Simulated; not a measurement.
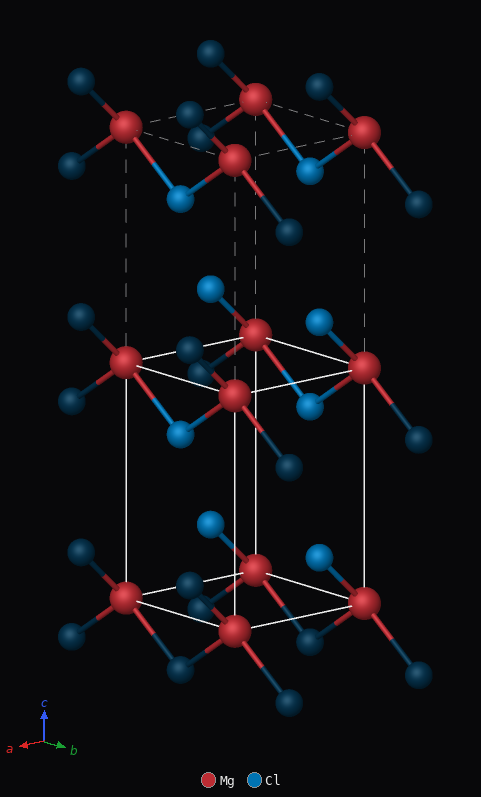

Drawn in the ball-and-stick manner and seen from a general direction. A 1×1×2 array of cells is drawn; the conventional unit cell has the solid edges. Every bond is drawn to its end, so some atoms lie outside the box, in fainter colours. Cell: a = 3.933 Å, b = 3.933 Å, c = 5.664 Å, α = 90.00°, β = 90.00°, γ = 90.00°.

What does the picture show?

The formula is MgCl$_{2}$. It is primitive monoclinic, space group Pm (No. 6). It has 3 atoms to the cell (1 Mg, 2 Cl). From the bonds in the picture, the coordination numbers come out as Mg 3 and Cl 1 to 2 (mean 1.5).

It goes back to a structure listed in the Materials Project. The cell was then strained or its atoms displaced on purpose. A calculation with the program used it as input.

At this level of theory the cell isn't at rest (compressed, at 5 GPa and force components up to 5.2 eV/Å), so its distances can differ from those at equilibrium, the more so the softer the solid.

Cost: the LDA single point behind this (3 atoms in its input) took 12 s of wall time on one thread (processor not recorded). The program was a development build.
